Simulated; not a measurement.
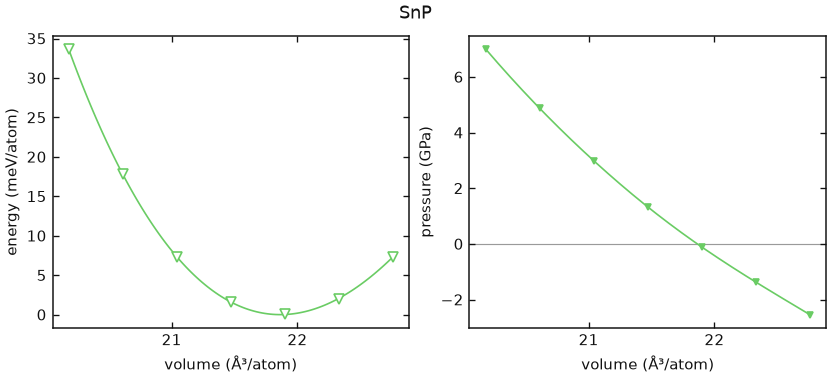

Figure. Energy and pressure against volume for SnP, space group Fm-3m (No. 225).

A third-order Birch–Murnaghan fit gives V0 = 21.86 Å³/atom, B0 = 69.8 GPa and B′ = 5.7. The energy is 33.66 meV/atom at volume 20.18 Å³/atom and 7.30 meV/atom at 22.76 Å³/atom; the lowest computed point is at volume 21.90 Å³/atom (0.02 meV/atom). The pressure falls from 7.00 GPa at volume 20.18 Å³/atom to −2.54 GPa at 22.76 Å³/atom, and changes sign near 21.87 Å³/atom.

How it was computed, with an electronic-structure code: all-electron LAPW DFT, no spin polarisation; energies at scaled volumes of the given cell, shape and fractions fixed, counted from the fit's minimum, third-order Birch-Murnaghan fit. Level: PBE.

```
         setting                                   value
          k mesh                                   8×8×8
     occupations                             Fermi–Dirac
  smearing width                                 0.05 eV
      potentials  all electron LAPW, scalar relativistic
program settings              basis error eV/atom 0.0005
```

Cell as given: a = 3.931 Å, b = 3.931 Å, c = 3.931 Å, α = 60.00°, β = 60.00°, γ = 60.00°; 2 atoms.

The PBE equation of state behind this (2 atoms in its input) took 24 s (wall time) on one thread of Intel Xeon 6975P-C (Granite Rapids). The host was shared with other jobs. The program was a development build.
